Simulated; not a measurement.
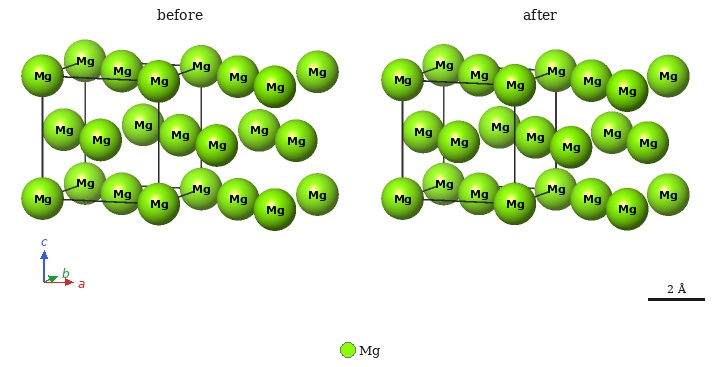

Left: a symmetric starting cell of Mg. Right: the same structure after one change, at the same scale. The picture is a spheres-only view of the conventional cell (4 times the calculation's cell), repeated 2 × 1 × 1 with one cell outlined, seen slightly off an axis. Lengths and directions refer to the drawn axes.

The calculation used DFT PBE, scalar-relativistic, plane waves, PAW. (plane-wave cutoff 420 eV; k-point mesh 16 × 16 × 16; occupations gaussian; smearing width 0.1 eV; no spin polarisation)

### What was changed?

All lengths are scaled by −3.3 % (volume −9.7 %), the atoms keeping their fractional coordinates. No relaxation follows. The starting cell wasn't computed here and needn't be at equilibrium, so the pressure needn't be due to the change alone.

### How do the computed properties respond?

Among the bonded contacts that change: Mg–Mg 3.174 → 3.068 Å. The space group stays Fm-3m (No. 225). The pressure is 5.6 GPa (not all of it need come from the change, since the unchanged cell can be under pressure at this level too). All forces vanish by symmetry.

Time and hardware: the PBE single point behind this needed 4.7 s (wall time) on one thread (processor not recorded). Launch command: `dft run input.yaml --threads 1 --pin off --max-ram 1331MiB --backend cpu --events-out ev --progress --plain --runs-dir out`. The program was a development build.
